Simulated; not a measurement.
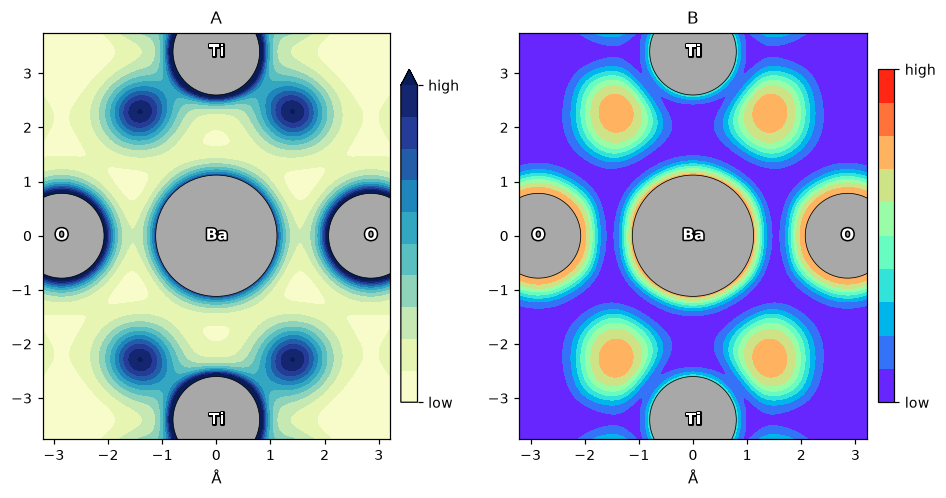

BaTiO₃: 2 fields on the (010) plane of the standardised cell, with unlabelled colour scales. Grey discs cover the atomic cores.

Space group C2/m; changed on purpose from its base cell (equal xy, yz and zx shear strains of -2 %, PAW files); computed pressure about −4 GPa in this cell; computed without spin polarisation.

Theory: DFT, PBEsol, PAW with the program's default frozen-core files, scalar-relativistic.

### Which field does each panel show? The fields are: electron localisation function and valence pseudo-density.

Panel A: valence pseudo-density. Panel B: electron localisation function. From the grid: Ba–O (2.86 Å): ρ at the midpoint is about 0.19 e/Å³; the ELF is about 0.10 at the midpoint (a closed-shell, largely ionic contact).

The run behind this (5 atoms in its input) took 5.8 s (wall time) on 2 threads of Intel Xeon Platinum 8488C (Sapphire Rapids), with a peak memory of 0.58 GiB. The host was shared with other jobs. The program was a development build.
